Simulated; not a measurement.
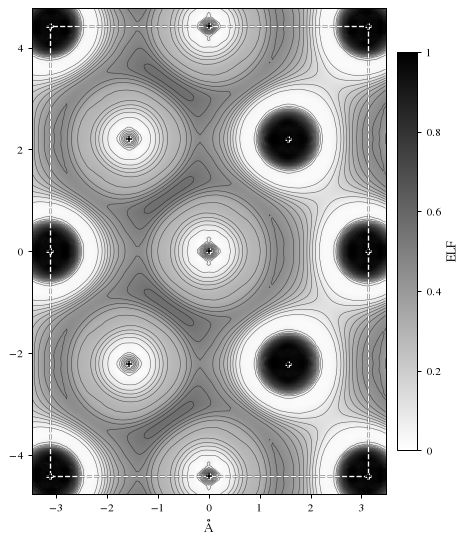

The electron localisation function on a plane through atoms (crosses mark nuclei in the plane).

All numbers below come from DFT PBE, scalar-relativistic, plane waves, PAW.

Candidates:
A. MgAu, a = 3.31 Å, b = 3.31 Å, c = 3.31 Å, α = 90.00°, β = 90.00°, γ = 90.00°. Space group Pm-3m; computed without spin polarisation.
B. LiGa, a = 6.25 Å, b = 6.25 Å, c = 6.25 Å, α = 90.00°, β = 90.00°, γ = 90.00°. Space group Fd-3m.
C. LuHg, a = 3.65 Å, b = 3.65 Å, c = 3.65 Å, α = 90.00°, β = 90.00°, γ = 90.00°. Space group Pm-3m; computed without spin polarisation.

Which system is this?

Answer. Candidate B: LiGa on the (110) plane of the conventional cell, which holds Li and Ga. Li–Ga (2.71 Å): the ELF is about 0.45 at the midpoint. Li–Li (2.71 Å): the ELF is about 0.10 at the midpoint (no localised pair shows between them).

Wall-clock times: PBE single point (2 runs, 2 to 4 atoms), 23 to 54 s each on one thread (processor not recorded); PBE cell relaxation (2 atoms), 3.3 min on one thread of AMD EPYC 7571. This isn't a like-for-like benchmark. Some hosts were shared, and the program was a development build.
